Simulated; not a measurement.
System: HfTe₂ (space group P-3m1).

Computed with an electronic-structure code: plane-wave DFT, no spin polarisation; energies at scaled volumes of the given cell, shape and fractions fixed, counted from the fit's minimum, third-order Birch-Murnaghan fit. All runs: no spin polarisation.

- k mesh: 8×8×4
- occupations: Fermi–Dirac
- smearing width: 0.05 eV
- potentials: built-in PAW
- wave cutoff: 420 eV
- density cutoff: 1680 eV

What does the calculation give for the energy against volume, with one curve for each functional? The cases: BLYP + D4; RPBE.

The fitted equilibrium volumes, smallest first, are BLYP + D4 32.590, RPBE 33.744 Å³/atom. The fitted bulk moduli, smallest first, are RPBE 52.9, BLYP + D4 59.4 GPa.

BLYP + D4:
```
volume (Å³/atom)  energy (meV/atom)
           30.42              30.33
           31.06              14.42
           31.71               4.61
           32.36               0.31
           33.00               0.96
           33.65               6.07
           34.30              15.20
```

RPBE:
```
volume (Å³/atom)  energy (meV/atom)
           30.42              64.72
           31.06              40.52
           31.71              22.50
           32.36              10.10
           33.00               2.78
           33.65               0.05
           34.30               1.46
```

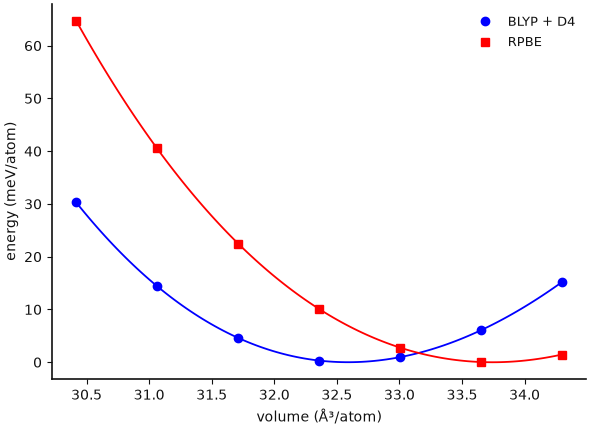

Limits of the calculation: the functional was run on potentials made for another functional; the atomic fractions, and in a volume scan the shape, are frozen while scaling, which makes layered, chain and framework solids too stiff.

Wall times with 3 atoms in the input: RPBE single point (7 runs), 2.4 to 3.4 s each; BLYP+D4 single point (7 runs), 2.6 to 3.4 s each; RPBE equation of state, 20 s; BLYP+D4 equation of state, 20 s. They ran on 2 threads of Intel Xeon at 2.8 GHz (Skylake/Cascade Lake). This isn't a like-for-like benchmark. The hosts were shared, so the times are rough. The program was a development build.
